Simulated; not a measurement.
System: Fe₃Co, space group P4/mmm (No. 123).

Starting cell:
```
CELL_PARAMETERS angstrom
4.02358 0.00000 0.00000
0.00000 4.02358 0.00000
0.00000 0.00000 2.82771
ATOMIC_POSITIONS crystal
Fe 0.50000 0.50000 0.00000
Fe 0.50000 0.00000 0.50000
Fe 0.00000 0.50000 0.50000
Co 0.00000 0.00000 0.00000
```

Input of one of the runs behind the figure:
```
crystal:
  lattice:
    - [4.023579445, 0.0, 0.0]
    - [0.0, 4.023579445, 0.0]
    - [0.0, 0.0, 2.82770517]
  atoms:
    - { symbol: Fe, position: [0.5, 0.5, 0.0], spin: 4.0 }
    - { symbol: Fe, position: [0.5, 0.0, 0.5], spin: 4.0 }
    - { symbol: Fe, position: [0.0, 0.5, 0.5], spin: 4.0 }
    - { symbol: Co, position: [0.0, 0.0, 0.0], spin: 3.0 }
basis:
  ecutwfc: 500
kpoints:
  mp_grid: { grid: [10, 10, 14] }
hamiltonian:
  xc: r2scan
scf:
  occupations: { method: gaussian, width: 0.1 }
  lower_state_search: "off"
output:
  forces: true
  stress: true
  eigenvalues: true
  populations: true
magnetization:
  spin_polarized: true
```

Command:
```bash
dft run input.yaml --threads 1 --pin off --max-ram 2560MiB --backend cpu --events-out ev --progress --plain --runs-dir out
```

How it was computed, with an electronic-structure code: several magnetic starts of one crystal ranked at fixed atoms, signs over the magnetic atoms (u up, d down); plane-wave DFT of a periodic cell. Level: r2SCAN.

| setting | value |
| --- | --- |
| cell charge | 0 e |
| exact exchange fraction | 0 |
| potentials | PAW default |
| wave cutoff | 500 eV |
| k mesh | 10x10x14 |
| k shift | none |
| occupation rule | Gaussian |
| occupation width | 0.1 eV |

Predict the energy above the lowest of each magnetic start. The cases: non-magnetic; ferromagnetic; parallel large.

Among these starts the lowest are ferromagnetic and parallel large, which are equal within what the calculation resolves; non-magnetic is 1246 meV/atom higher.

| magnetic start | energy above the lowest (meV/atom) | largest site moment (μB) | final order |
| --- | --- | --- | --- |
| non-magnetic | 1246 | 0.000 | non-magnetic |
| ferromagnetic | 0 | 2.873 | ferromagnetic |
| parallel large | 0 | 2.873 | ferromagnetic |

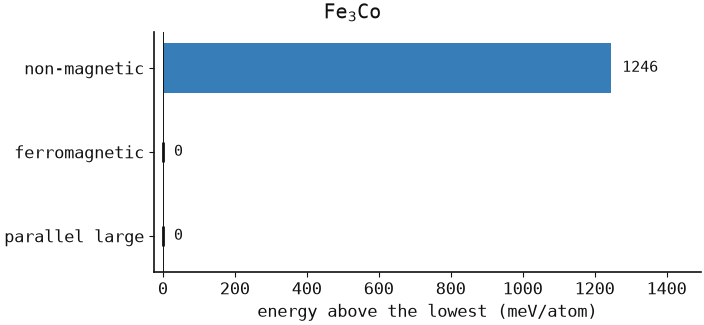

Limits of the calculation: not tested for a lower state; the state may not be the lowest.

Cost: 3 timed runs behind this (r2SCAN single point; inputs of 4 atoms) needed 2 to 6.7 min of wall time each, on one thread of AMD EPYC (Zen 3). The hosts were shared, and the program was a development build.
